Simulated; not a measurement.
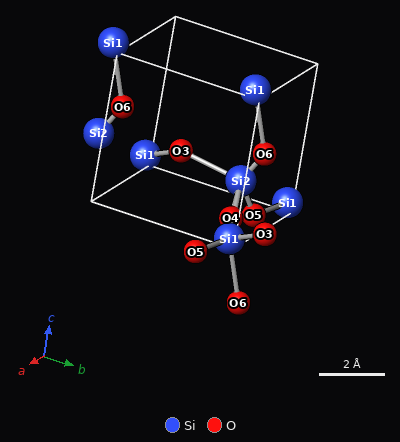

*The structure as given in the input (ball-and-stick view of the cell of the calculation, set on other vectors, seen slightly off an axis; bonded neighbours outside the cell are drawn too; atoms are numbered from 1 in the order of the input). An atom can appear more than once, as a periodic image.*

**Single-point calculation of SiO2**

System: SiO2 (P1, 6 atoms in the cell).
Method: DFT PBEsol, scalar-relativistic, plane waves, PAW, no spin polarisation.

The structure derives from an entry of the Crystallography Open Database. It belongs to a series of runs on one base structure; here: all atoms moved at random (sigma 0.3 A a component), cell strained at random (sigma 0.05). Figures and captions count atoms from 1; the log counts them from 0 in places.

Input
```yaml
crystal:
  lattice:
    - [-2.0988938322, 2.1824730065, 3.4801647698]
    - [2.256596514, -2.2315100077, 3.6112572763]
    - [2.3894573427, 2.5220735182, -3.511258865]
  atoms:
    - { symbol: Si, position: [0.1018815265, 0.063084855, 0.0940587396] }
    - { symbol: Si, position: [0.7609349809, 0.1956680425, 0.4750670818] }
    - { symbol: O, position: [0.9574638288, 0.6987132323, 0.9684240619] }
    - { symbol: O, position: [0.3782685085, 0.1526630467, 0.2394724985] }
    - { symbol: O, position: [0.6886385456, 0.1334547859, 0.1543411283] }
    - { symbol: O, position: [0.8628126096, 0.0064160376, 0.5686364899] }
basis:
  ecutwfc: 420
kpoints:
  mp_grid: { grid: [8, 8, 8] }
hamiltonian:
  xc: pbesol
scf:
  occupations: { method: gaussian, width: 0.05 }
output:
  forces: true
  stress: true
  eigenvalues: true
  write_density: true
  write_potential: true
  elf: true
  volumetric_format: npy
```

Launched with:
```bash
dft run input.yaml --threads 2 --pin off --max-ram 5120MiB --backend cpu --events-out ev --progress --plain --runs-dir out
```

The program's output
```
Engine: dft, aarch64-unknown-linux-gnu
Pseudopotentials: kind: paw
Pseudopotential: Si, paw, valence charge 4, recommended cutoff 420 eV (normal), Si.paw
Pseudopotential: O, paw, valence charge 6, recommended cutoff 420 eV (normal), O.paw
Functional definition: PBEsol
  exchange = pbesol_x
  correlation = pbesol_c
Crystal: 6 atoms, lattice volume = 77.159 Å³
Basis set: ecut = 420 eV, 1509 PW (Γ), exchange–correlation on 64×72×72 points (8 copies of the dense FFT grid, shifted against one another)
Bands: 22, of which v1, the nominal top of the filled ones, is band 16 counted from 1 (15 counted from 0)
Symmetry: 1 space group operations
Space group: P1 (ITA 1), of the structure as read, at distance tolerance 4.3e-5 Å
k-points: 260 of 512 (time reversal used)
Non-local potential: Si, projectors of the file, l = 0: 2, l = 1: 2, l = 2: 2
Non-local potential: O, projectors of the file, l = 0: 2, l = 1: 2, l = 2: 1
PAW form: soft (Blöchl's): semilocal exchange-correlation on the pseudo side does not see the compensation charge
PAW frozen core: Si, regenerated for the run's functional, and the local potential with it (the file was generated under x = pbe(κ = 0.804, μ = 0.2195149727645171), c = pbe(β = 0.06672455060314922))
PAW frozen core: O, regenerated for the run's functional, and the local potential with it (the file was generated under x = pbe(κ = 0.804, μ = 0.2195149727645171), c = pbe(β = 0.06672455060314922))
PAW one-centre angular grid: Si, 110 points (default); XC on 64 Gauss nodes
PAW one-centre angular grid: O, 110 points (default); XC on 64 Gauss nodes
Initial density: superposition of atomic densities (neutral atoms: chi_scale 0, normalization atom), corrected by the library's trained network
Initial wavefunctions: pseudopotential atomic-orbital guess
Functional: x = pbesol(κ = 0.804, μ = 0.12345679012345678), c = pbesol(β = 0.046)
SCF iter   1: F=—  HF=-3459.537218 eV  |F-HF|=—  |Δ(HF+E_count)|=         —  Δρ=2.23e-2  dr2=2.26e-1  ethr=1.77e-3  ⟨swp⟩=7.0  Hψ=36053  notcnv=0  defer=4
preconditioner: auto → none  [insulator: Δε(μ)=2.636 eV  Ē_g=15.804 eV  σ=0.050 eV  W_gap=1.00  n_scr=14 (ndim 8)  ℏωp=23.9 eV  f_vac=0.198  D(μ)=0.00/eV (n_scr^D=0)  ε∞_Penn≈3.3]
SCF iter   2: F=—  HF=-3459.505519 eV  |F-HF|=—  |Δ(HF+E_count)|=   3.17e-2  Δρ=9.48e-3  dr2=4.07e-2  ethr=7.05e-4  ⟨swp⟩=2.0  Hψ=12105  notcnv=0  defer=375
SCF iter   3: F=—  HF=-3459.508158 eV  |F-HF|=—  |Δ(HF+E_count)|=   2.64e-3  Δρ=5.34e-3  dr2=1.55e-2  ethr=1.27e-4  ⟨swp⟩=2.1  Hψ=10053  notcnv=0  defer=375
SCF iter   4: F=—  HF=-3459.508011 eV  |F-HF|=—  |Δ(HF+E_count)|=   1.46e-4  Δρ=1.63e-3  dr2=1.36e-3  ethr=4.85e-5  ⟨swp⟩=2.5  Hψ=10345  notcnv=0  defer=375
SCF iter   5: F=—  HF=-3459.508351 eV  |F-HF|=—  |Δ(HF+E_count)|=   3.40e-4  Δρ=5.65e-4  dr2=1.39e-4  ethr=4.24e-6  ⟨swp⟩=2.6  Hψ=9001  notcnv=0  defer=375
SCF iter   6: F=—  HF=-3459.508410 eV  |F-HF|=—  |Δ(HF+E_count)|=   5.83e-5  Δρ=2.13e-4  dr2=2.35e-5  ethr=4.35e-7  ⟨swp⟩=2.0  Hψ=8925  notcnv=0  defer=375
SCF iter   7: F=—  HF=-3459.508444 eV  |F-HF|=—  |Δ(HF+E_count)|=   3.42e-5  Δρ=9.49e-5  dr2=3.30e-6  ethr=7.34e-8  ⟨swp⟩=2.0  Hψ=9009  notcnv=0  defer=375
SCF iter   8: F=—  HF=-3459.508445 eV  |F-HF|=—  |Δ(HF+E_count)|=   8.21e-7  Δρ=3.14e-5  dr2=3.30e-7  ethr=1.03e-8  ⟨swp⟩=2.1  Hψ=7639  notcnv=0  defer=375
SCF iter   9: F=-3459.508445 eV  HF=-3459.508445 eV  |F-HF|=1.28e-8  |Δ(HF+E_count)|=   1.24e-7  Δρ=7.33e-6  dr2=1.98e-8  ethr=3.13e-10  ⟨swp⟩=15.1  Hψ=44267  notcnv=0
SCF 1 converged in 9 iterations: F = -3459.508445 eV  dr2 = 1.98e-8
  greatest PAW one-centre occupation: 0.935 electrons in one spin orbital (limit 2), on the O atom at site 3 (counted from 0), in its partial waves of l = 0
```

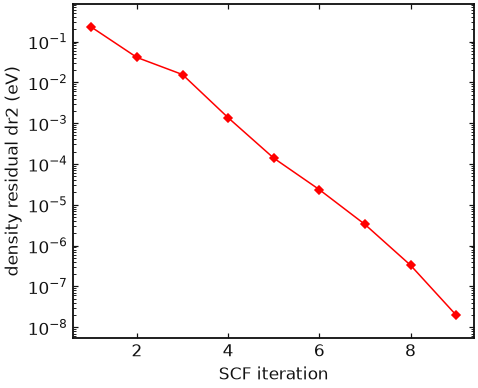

*Convergence of the self-consistent field: density residual dr2 against the SCF iteration.*

The residual falls at every step.

```
SCF converged after 9 iterations
Free energy (F): -3459.508445 eV
Harris-Foulkes:  -3459.508445 eV  (|F-HF|=1.28e-8)
Internal energy: -3459.508445 eV  (E = F + TS)
E sigma→0 (E₀):  -3459.508445 eV
Fermi energy:    5.003450 eV
--- Per-component energies (eV) ---
  E_band       = -159.050904
  E_kinetic    = 848.209181
  E_local      = -2473.120744  (includes V_loc(G=0)·N_el)
  E_nonlocal   = 285.178306
  E_hartree    = 915.199713
  E_xc         = -413.188126
  E_vxc        = -482.169828  (∫ρ·V_xc dr)
  E_paw        = -1625.214011  (= ΣΔE_a)
  E_vpaw       = -167.557176  (= ΣTr[D̂ρ^β])
  E_aug_tail   = 0.010800  (compensation charges beyond the density's cutoff)
  E_ewald      = -996.787836
  E_core_change = 0.204273  (= ΣΔE_core)
  E_smearing   = -0.000000  (= −TS)
  E_closure    = -0.000000  (closes the sum)
  Σ components = -3459.508445   (vs F -3459.508445, Δ=0.00e0)
--- Forces (eV/Å), atoms counted from 1 ---
  atom   1  Si    -0.41220680   -64.37416942   -63.92165868
  atom   2  Si    34.44818844   -17.59514228    21.94309620
  atom   3  O     -4.92098499    -0.15136822    -0.83838661
  atom   4  O      7.46953483    50.49644992    47.53821766
  atom   5  O    -20.44054926   -12.87928753    27.10182173
  atom   6  O    -16.14385454    44.50329319   -31.82318657
  max |Σ_I F_I| component: 2.24e-4 eV/Å
--- Stress (GPa, compression-positive) ---
       43.779156     -30.744060     -20.000714
      -30.744040     220.485446      35.125771
      -20.000731      35.125779     182.080284
  P = ⅓ Tr σ = 148.7816 GPa (1487.816 kbar)
--- Band table (eV; the first three rows and the last of 260) ---
  k-point 0: bands = ["-20.4747", "-16.5676", "-15.3017", "-13.2694", "-7.4565", "-5.2870", "-4.7933", "-2.4970", "-1.4764", "-0.6411", "-0.1000", "0.3777", "0.8431", "1.8882", "2.4628", "3.4998", "6.3371", "9.0030", "10.8686", "12.3912", "13.1819", "13.6304"]
  k-point 1: bands = ["-20.4602", "-16.5975", "-15.2997", "-13.2874", "-7.4100", "-5.3062", "-4.6977", "-2.4677", "-1.5256", "-0.7004", "-0.1571", "0.3750", "0.7794", "1.8870", "2.4949", "3.5322", "6.5224", "8.9605", "10.7101", "12.4913", "13.0418", "13.5156"]
  k-point 2: bands = ["-20.4243", "-16.6691", "-15.2961", "-13.3303", "-7.3010", "-5.3004", "-4.5095", "-2.4042", "-1.6361", "-0.8518", "-0.2644", "0.3078", "0.6652", "1.9456", "2.5156", "3.5971", "6.9457", "8.9559", "10.4477", "12.4289", "12.6734", "13.4771"]
  k-point 259: bands = ["-20.3277", "-16.7010", "-15.7301", "-13.0720", "-6.7758", "-5.0776", "-4.5231", "-2.5590", "-1.5838", "-0.9399", "-0.4832", "0.0305", "0.5188", "1.5314", "2.3302", "3.2999", "8.3680", "9.1255", "10.8601", "11.9381", "12.4556", "13.6437"]
```

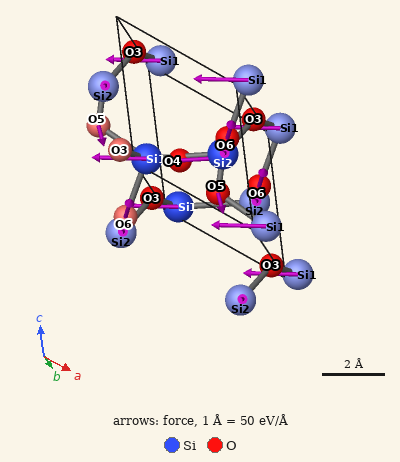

*Forces on the atoms as pink arrows (ball-and-stick view of the cell of the calculation, seen at an oblique angle; neighbours outside the cell are drawn fainter; atoms are numbered from 1 in the order of the input); the smallest are left out.*

The largest act on Si1 (90.72 eV/Å); O4 (69.75 eV/Å); O6 (57.04 eV/Å); Si2 (44.47 eV/Å), among others. The geometry is not a stationary point of this energy.

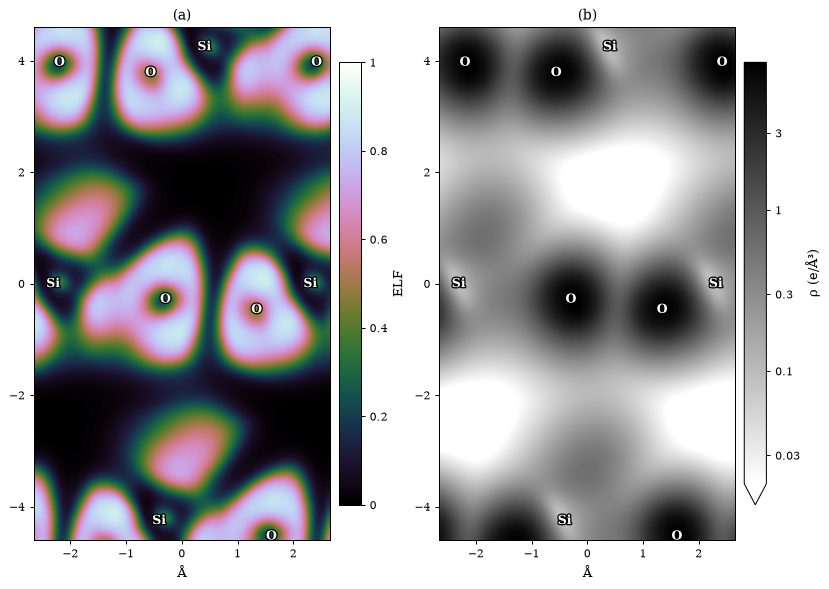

*(a) electron localisation function; (b) valence electron density on the (001) plane of the conventional cell.*

Away from the nuclei the density in this plane falls to 0.005 e/Å³ at its lowest. Core electrons are frozen (PAW), so the fields are smoothed inside the atomic spheres.

Results in brief

- outcome: converged
- space group (tolerance 0.01 Å): P1 (1)
- electrons treated: 32
- free energy: −3459.5084 eV
- Fermi energy: 5.003 eV
- gap on the k-point mesh: 2.67 eV
- pressure: 148.78 GPa
- largest force (length of the vector): 90.720 eV/Å
- hardware: 2 threads of Arm Neoverse V2, 24 GiB of memory available, shared host
- wall time: 33 s (CPU time 65 s)
- peak memory: 0.59 GiB
